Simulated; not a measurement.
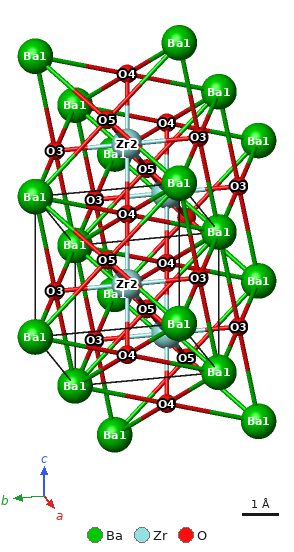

This is a crystal of BaZrO3 (set up in Pm-3m). A ball-and-stick model of the cell of the calculation, repeated 2 × 1 × 2 with one cell outlined, seen from a free direction.

Method: DFT PBE, scalar-relativistic, plane waves, PAW. (plane-wave cutoff 420 eV; k-point mesh 6 × 6 × 6; occupations gaussian; smearing width 0.02 eV; no spin polarisation)

Now this is done to it. Strain along c alone, −3.0 %, is applied. Symmetry leaves the atoms no freedom, so this is a single point.

> What does the calculation give for the changed structure?

It costs 13.9 meV per atom. The pressure goes from 0.0 to 5.2 GPa. The principal stresses (compression positive) are 10.3 GPa along c and 2.6 GPa across it. All forces vanish by symmetry. Near-neighbour distances before and after: O–Zr 2.113 → 2.050 to 2.113 Å, Ba–O 2.989 → 2.944 to 2.989 Å. The space group (tolerance 0.01 Å) goes from Pm-3m (No. 221) to P4/mmm (No. 123).

The changed structure in the same view:

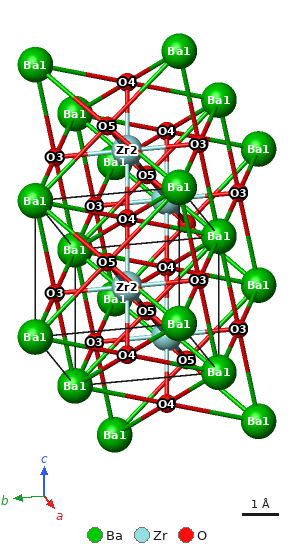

Cost: of two of the runs behind this (PBE single point; inputs of 5 atoms), the shorter took 2.8 s of wall time and the longer 6.1 s, on one thread of Arm Neoverse V1 or Arm Neoverse V2. The hosts were shared, so the times are rough. The program was a development build.
